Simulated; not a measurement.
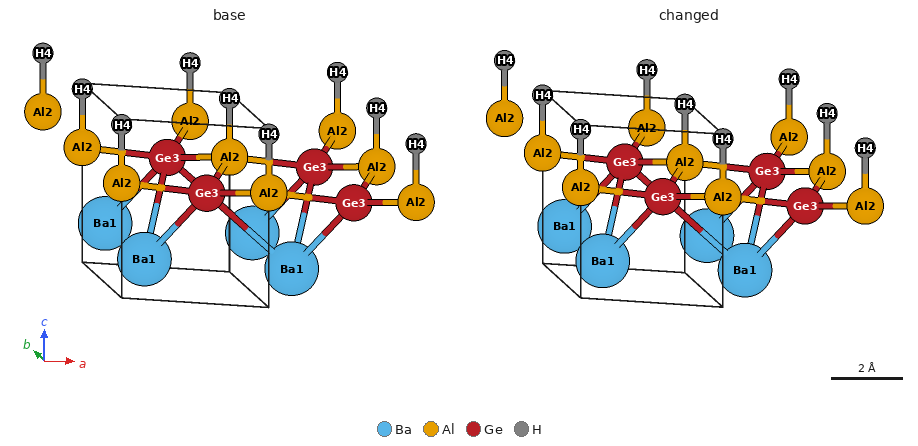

Left: crystalline BaAlGeH (built on the database structure type) at its r2SCAN-relaxed geometry. Right: the same structure after one change, at the same scale. A ball-and-stick model of the cell of the calculation, repeated 2 × 2 × 1 with one cell outlined, seen slightly off an axis.

Level of theory: DFT, PBE, plane waves, PAW. Settings: plane-wave cutoff 420 eV; k-point mesh 12 × 12 × 6; occupations fermi dirac; smearing width 0.02 eV; no spin polarisation.

### Which change leads from the left to the right?

All lengths are scaled by −3.3 % (volume −9.7 %). The atoms were relaxed with r2SCAN under that strain, and this is a single point on that geometry.

### How do the computed properties respond?

Near-neighbour distances before and after: Ba–Ge 3.820 → 3.681 Å, Ba–Ge 3.459 → 3.354 Å, Ba–H 2.606 → 2.508 Å, Al–Ge 2.551 → 2.463 Å. The space group stays P3m1 (No. 156). The energy rises by 44.6 meV per atom. Pressure: 0.6 GPa before, 7.0 GPa after. The principal stresses (compression positive) are 4.9 GPa along c and 8.0 GPa across it. The largest force is 0.14 eV/Å, on H4, along +c.

Time and hardware: of two timed runs behind this (PBE single point; inputs of 4 atoms), the shorter took 10 s of wall time and the longer 11 s, on 4 threads of Arm Neoverse N1. The hosts were shared, so the times are rough. The program was a development build.
